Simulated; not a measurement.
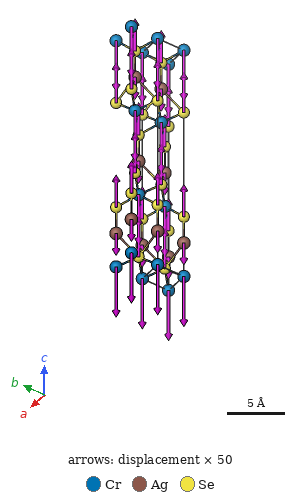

This is a relaxation of a crystal of CrAgSe$_{2}$ (built on the CrAgSe2-type type) (coarse preliminary run). The starting structure is drawn; purple arrows show the displacements (the part carried along by the change of the cell is left out), 50 times their true length.

A ball-and-stick model of the conventional cell (3 times the calculation's cell), repeated 1 × 2 × 1 with one cell outlined, seen from a free direction. Lengths and directions refer to the drawn axes.

Level of theory: DFT PBE, scalar-relativistic, plane waves, PAW. Settings: plane-wave cutoff 420 eV; k-point mesh 6 × 6 × 6; occupations gaussian; smearing width 0.05 eV; collinear spin; cell and atoms relaxed; force threshold 0.03 eV/Å; at most 60 steps.

What did the optimiser do to the structure, and how much energy did it gain?

Answer. The atom that moves furthest relative to the cell is the Cr atom (0.096 Å along −c). Largest moves by element: Cr 0.096 Å, Se 0.077 Å, Ag 0.043 Å. Cell: a = b 3.694 → 3.757 Å (+1.7 %), c 21.301 → 21.078 Å (−1.0 %). Volume +2.3 %. Near-neighbour distances that change, for instance: Cr–Se 2.468 → 2.583 Å, Ag–Se 2.471 → 2.550 Å, Cr–Se 2.594 → 2.530 Å, Ag–Se 2.863 → 2.800 Å. Among the angles between lasting bonds that change: Cr–Se–Cr 90.8° → 95.9°, Se–Cr–Se 90.8° → 95.9°, Se–Ag–Se 80.4° → 84.3°. The space group stays R3m (No. 160). Over 3 accepted moves (4 points after the start) the energy falls by 40.9 meV per atom. Largest force component: 1.6 eV/Å at the start, 0.011 eV/Å at the end. Pressure: 1.78 GPa at the start and −0.03 GPa at the end. At 1 point the geometry stayed and the basis and grid were re-selected for the new cell (energy shift of 0.1 meV per atom at most each time). The run took 23 s on 4 threads of AMD EPYC 7R43 64-Core Processor (Zen 3) (shared host), peak memory 0.6 GiB.
